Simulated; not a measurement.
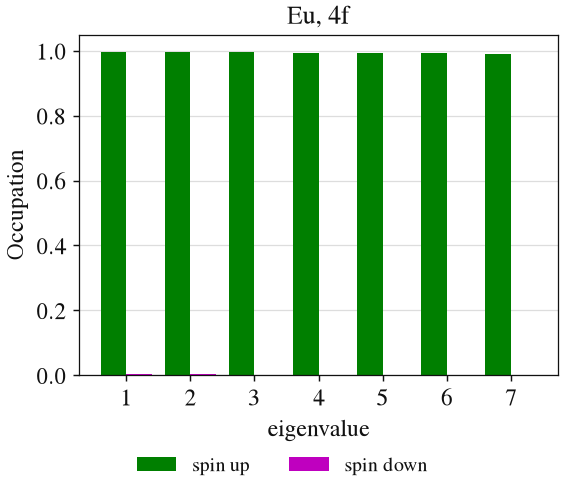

Eigenvalues of the local occupation matrix of the f shell (Löwdin-orthogonalised atomic projectors). System: EuFe$_{2}$As$_{2}$, space group I4/mmm, 5 atoms in the cell, EuFe2As2 type. DFT PBE+U, scalar-relativistic, plane waves, PAW, Ueff = 6 eV on Eu f, spin-polarised, 4×4×4 k mesh, 420 eV cutoff, Gaussian smearing of 0.05 eV.

Counting eigenvalues over 0.6 as filled, Eu has 7 filled f states (f⁷), 7 up and 0 down; the eigenvalues sum to 7.0.

The k mesh is coarse for this system. Spin-orbit coupling is left out, which matters for Eu. Open shells can settle in several states, and this one need not be the lowest.

The PBE+U single point behind this (5 atoms in its input) took 29 s on 4 threads of Arm Neoverse V2, with a peak memory of 0.55 GiB. The host was shared, so the time is rough. The program was a development build.
